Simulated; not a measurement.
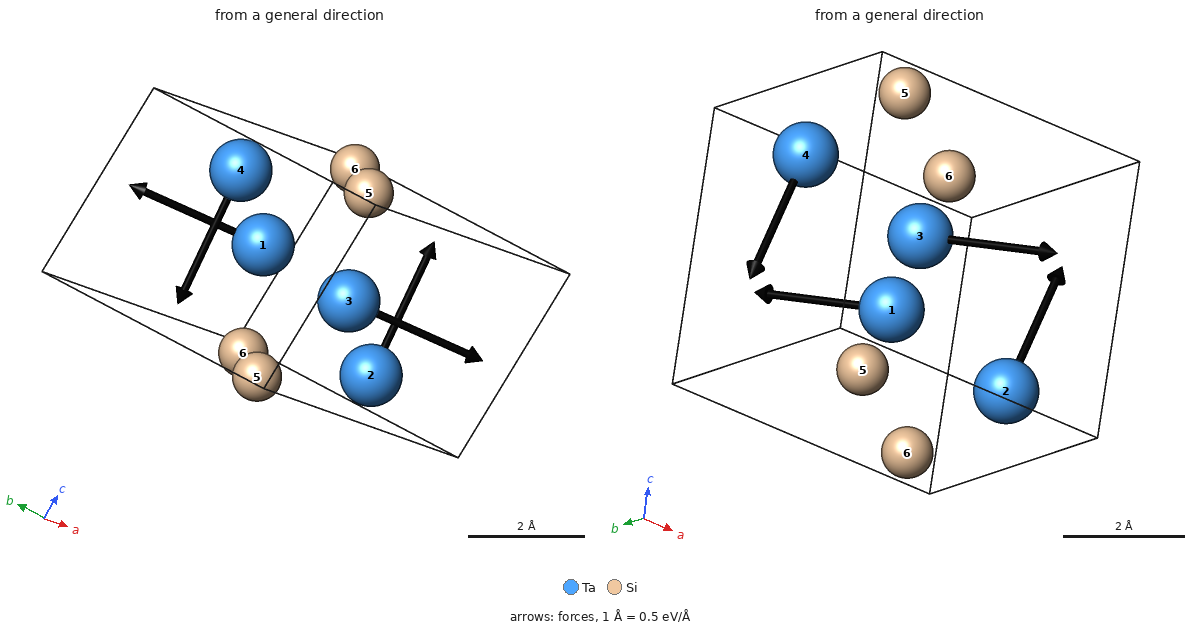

The crystal in a spheres-only representation, seen from two general directions. One simulation cell is framed, with atoms on its boundary repeated. The arrows are the computed forces on the atoms.

System: Ta$_{2}$Si. Run with DFT r2SCAN, scalar-relativistic, plane waves, PAW and these settings: E_cut = 500 eV, k-grid 12×12×12, Gaussian smearing of 0.15 eV, no spin polarisation.

> Is the structure at a minimum of the energy?

No. The atoms still feel forces of up to about 1 eV/Å, far above a usual threshold of 0.01 to 0.03 eV/Å.

> Which atom is furthest from force balance?

All Ta atoms, about 1 eV/Å.

It derives from a structure listed in the Materials Project. The cell was then strained or its atoms displaced on purpose. It was the input of a calculation with the program.

Cost: the r2SCAN single point behind this (6 atoms in its input) took 22 s of wall time on 2 threads of virtual AMD Turin (Zen 5), with a peak memory of 0.88 GiB. The host was shared, and the program was a development build.
